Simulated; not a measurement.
# SiBi₂O₅: what the fields show

The calculation's input:

```
crystal:
  lattice:
    - [7.7249936687, -2.7843253016, 0.0]
    - [7.7249936687, 2.7843253016, 0.0]
    - [0.0, 0.0, 5.421572238]
  atoms:
    - { symbol: Si, position: [0.6760248543, 0.3239751457, 0.3103173967] }
    - { symbol: Si, position: [0.3239751457, 0.6760248543, 0.8103173967] }
    - { symbol: Bi, position: [0.6156248548, 0.051819275, 0.730916248] }
    - { symbol: Bi, position: [0.3843751452, 0.948180725, 0.230916248] }
    - { symbol: Bi, position: [0.051819275, 0.6156248548, 0.230916248] }
    - { symbol: Bi, position: [0.948180725, 0.3843751452, 0.730916248] }
    - { symbol: O, position: [0.2633984875, 0.2368285148, 0.5099236816] }
    - { symbol: O, position: [0.7366015125, 0.7631714852, 0.0099236816] }
    - { symbol: O, position: [0.2368285148, 0.2633984875, 0.0099236816] }
    - { symbol: O, position: [0.7631714852, 0.7366015125, 0.5099236816] }
    - { symbol: O, position: [0.7341645532, 0.0853409173, 0.3302641032] }
    - { symbol: O, position: [0.2658354468, 0.9146590827, 0.8302641032] }
    - { symbol: O, position: [0.478064027, 0.521935973, 0.5454725577] }
    - { symbol: O, position: [0.521935973, 0.478064027, 0.0454725577] }
    - { symbol: O, position: [0.9146590827, 0.2658354468, 0.3302641032] }
    - { symbol: O, position: [0.0853409173, 0.7341645532, 0.8302641032] }
basis:
  ecutwfc: 420
kpoints:
  mp_grid: { grid: [6, 6, 4] }
  band_path:
    path:
      - [[0.0, 0.0, 0.0], [0.5, 0.5, 0.0], [0.28247758, 0.71752242, 0.0]]
      - [[-0.28247758, 0.28247758, 0.0], [0.0, 0.0, 0.0], [0.0, 0.0, 0.5], [-0.28247758, 0.28247758, 0.5]]
      - [[0.28247758, 0.71752242, 0.5], [0.5, 0.5, 0.5], [0.5, 0.5, 0.0]]
      - [[0.0, 0.0, 0.0], [0.0, 0.5, 0.0], [0.0, 0.5, 0.5], [0.0, 0.0, 0.5], [0.5, 0.5, 0.5]]
    npoints: 10
hamiltonian:
  xc: lda
scf:
  occupations: { method: gaussian, width: 0.02 }
  n_extra_bands: 40
output:
  forces: true
  stress: true
  eigenvalues: true
  populations: true
  dos: { projected: true, de: 0.02, nscf_kmesh: { grid: [9, 9, 6] } }
  bader: false
  write_density: true
  write_potential: true
  elf: true
  volumetric_format: npy
```

Command:

```sh
dft run input.yaml --threads 4 --pin off --max-ram 10240MiB --backend cpu --events-out ev --progress --plain --runs-dir out
```

Below, planes, directions and counts refer to the conventional cell (a = 15.45 Å, b = 5.57 Å, c = 5.42 Å, α = 90.00°, β = 90.00°, γ = 90.00°).

Space group Cmc2₁; a structure from a database of computed crystals, not necessarily the ambient phase; not relaxed (largest force 0.5 eV/Å); computed pressure about −8 GPa in this cell.

All numbers below come from an electronic-structure code, DFT LDA, scalar-relativistic, plane waves, PAW.

In a PAW calculation such maps are meaningful between the atoms, not at the nuclei.

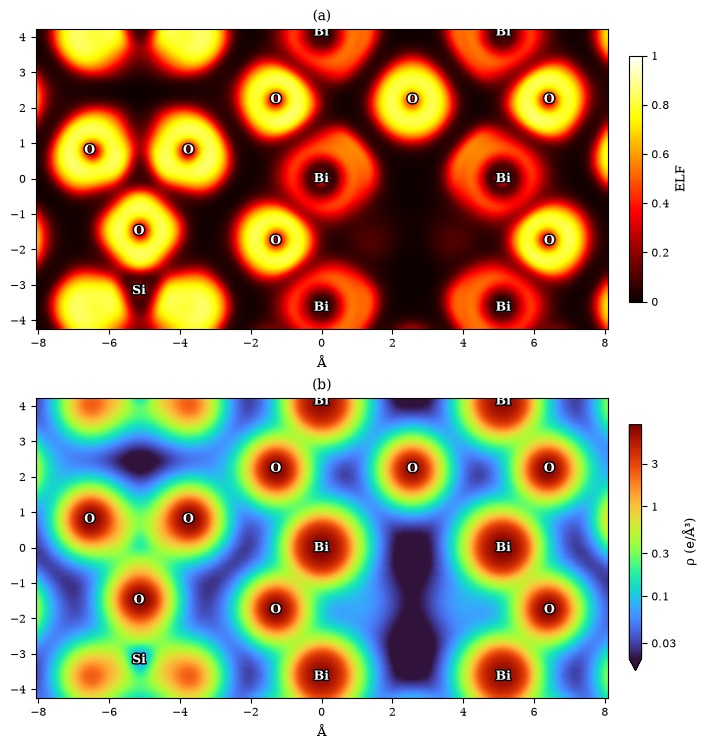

Figure 1. (a) ELF; (b) valence charge density (pseudo) on the (011̄) plane of the conventional cell.

Q: What do the fields say about this system?

A: Atoms in the plane: Si, Bi and O.
Atoms just off the plane (Si, 0.5 Å away and O, 0.6 Å away) can leave unmarked features too.
Bi–O (2.18 Å): ρ at the midpoint is about 0.63 e/Å³; the ELF peaks at about 0.80 in the valence shell of O, 0.6 Å from its nucleus, and drops to about 0.25 between the two atoms (no localised pair shows between them).
Si–O (1.69 Å): the density is about 1.1 e/Å³ at the midpoint; the ELF peaks at about 0.85 between the atoms (a polar covalent bond).
Bi–O (2.29 Å): the density is about 0.51 e/Å³ at the midpoint; the ELF peaks at about 0.85 in the valence shell of O, 0.6 Å from its nucleus, and drops to about 0.20 between the two atoms: no localised pair shows between them.
Between the atoms the lowest density in this plane is 0.01 e/Å³.
The ELF also peaks beside O, away from the bonds: lone-pair regions.
The features right at Bi lie inside the PAW spheres, where the map follows smoothed inner orbitals and isn't to be read closely.

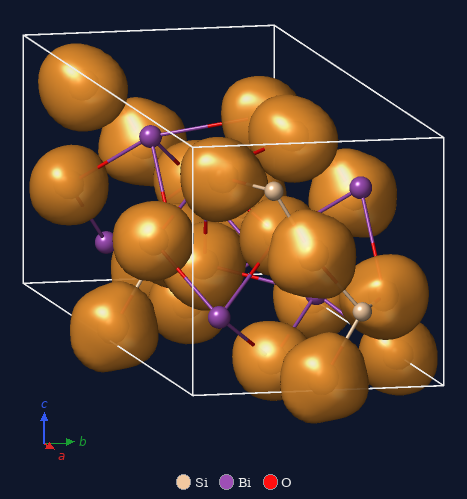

Figure 2. Isosurface of the electron localisation function at 0.65 (orange), seen slightly off an axis. Only the valence region is drawn (cores and ρ < 0.01 e/Å³ removed). Sticks mark near contacts.

Q: Identify the bonds, lone pairs and shells in this picture.

A: The surface consists of twelve regions on O in which the atom's valence shell and bonds are merged and eight regions wrapped around O (the valence shell of each), counted in one cell of 32 atoms. Regions shared between cells count once. Along the contacts the grid gives the following. Si–O (1.62 Å): the ELF peaks at about 0.85 between the atoms; a polar covalent bond.

Q: Metal or insulator at this level of theory?

A: It is gapped, with a Kohn–Sham gap of 2.6 eV on the k-point mesh, an upper bound to the gap of this method.

The LDA single point behind this (16 atoms in its input) took 3.9 min on 4 threads of Arm Neoverse V1, with a peak memory of 2 GiB. The host was shared with other jobs. The program was a development build.
